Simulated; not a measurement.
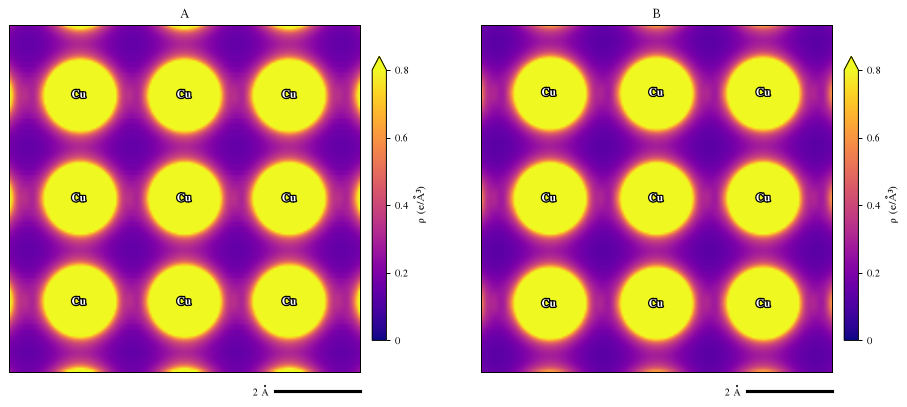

Cu. The valence pseudo-density of two cells that differ in size, on the (11̄0) plane of each (indices in the axes of the calculation cell), at one length scale and on one colour scale: B has 12.7 Å³ an atom and A 12.0.

Space group Cmcm; a cell that goes back to a database of computed crystals (as listed there, or changed since), not necessarily the ambient phase.

All numbers below come from Kohn-Sham DFT of a periodic cell, PBEsol, built-in PAW.

Core electrons are frozen (PAW), and the valence fields are smoothed inside the atomic spheres.

The larger cell:

```cif
data_structure
_symmetry_space_group_name_H-M 'P 1'
_symmetry_Int_Tables_number 1
_cell_length_a 4.2404
_cell_length_b 4.2404
_cell_length_c 2.5240
_cell_angle_alpha 90.000
_cell_angle_beta 90.000
_cell_angle_gamma 145.927
_cell_volume 25.43
loop_
_atom_site_label
_atom_site_type_symbol
_atom_site_fract_x
_atom_site_fract_y
_atom_site_fract_z
_atom_site_occupancy
Cu1 Cu 0.86613 0.13387 0.75000 1
Cu2 Cu 0.13387 0.86613 0.25000 1
```

The smaller cell: a = 4.159 Å, b = 4.159 Å, c = 2.475 Å, α = 90.00°, β = 90.00°, γ = 145.93°.

What does the compression do to the bonding and the properties?

From the larger cell to the smaller, the shortest Cu–Cu contact goes from 2.48 to 2.44 Å, and the density at its midpoint from 0.28 to 0.31 e/Å³; the pressure goes from −9 to −1.5 GPa.

Of two timed runs behind this (PBEsol single point; inputs of 2 atoms), the shorter took 5.5 s of wall time and the longer 6 s, on one thread of Intel Xeon at 2.3 GHz. Launch command: `dft run input.yaml --threads 1 --pin off --max-ram 3584MiB --backend cpu --events-out ev --progress --plain --runs-dir out`. The hosts were shared, and the program was a development build.
